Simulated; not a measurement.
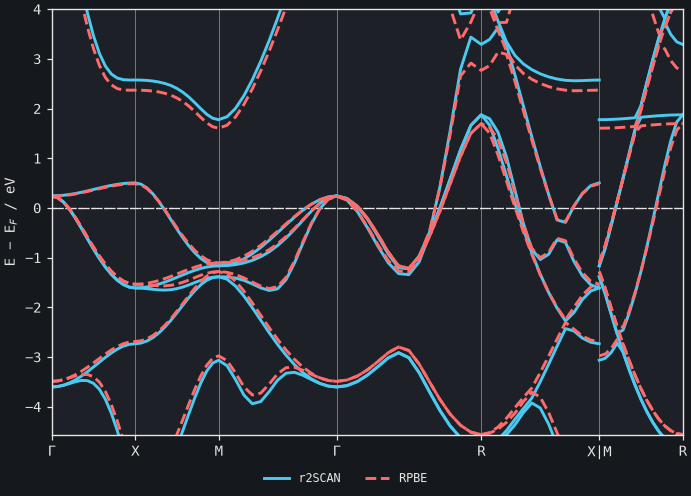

Band structures of CsCl-type RuAl, space group Pm-3m, 2 atoms in the cell (cubic a = 2.992 Å), by two methods on the same cell. Each is counted from its own Fermi level.

> What changes from one method to the other?

Both give a metal. Levels within 1 eV of the Fermi level in either run differ by 0.03 eV on average and by 0.11 eV at most (between M and R). Filled levels 1 to 5 eV under it lie 0.13 eV deeper on average in r2SCAN than in RPBE.

Settings. r2SCAN: built-in PAW, no spin polarisation, no spin-orbit coupling, 9×9×9 k mesh, 500 eV cutoff, Fermi-Dirac smearing of 0.05 eV. RPBE: built-in PAW, no spin polarisation, no spin-orbit coupling, 9×9×9 k mesh, 420 eV cutoff, Fermi-Dirac smearing of 0.05 eV.

The cell is at 6 GPa in RPBE and −2 GPa in r2SCAN. The PAW data sets were made with another functional.

Wall-clock times with 2 atoms in the input: RPBE band structure, 1.1 s; r2SCAN band structure, 2.8 s. They ran on 2 threads of Arm Neoverse V1. The times give a sense of scale, and aren't a controlled comparison. The hosts were shared, so the times are rough. The program was a development build.
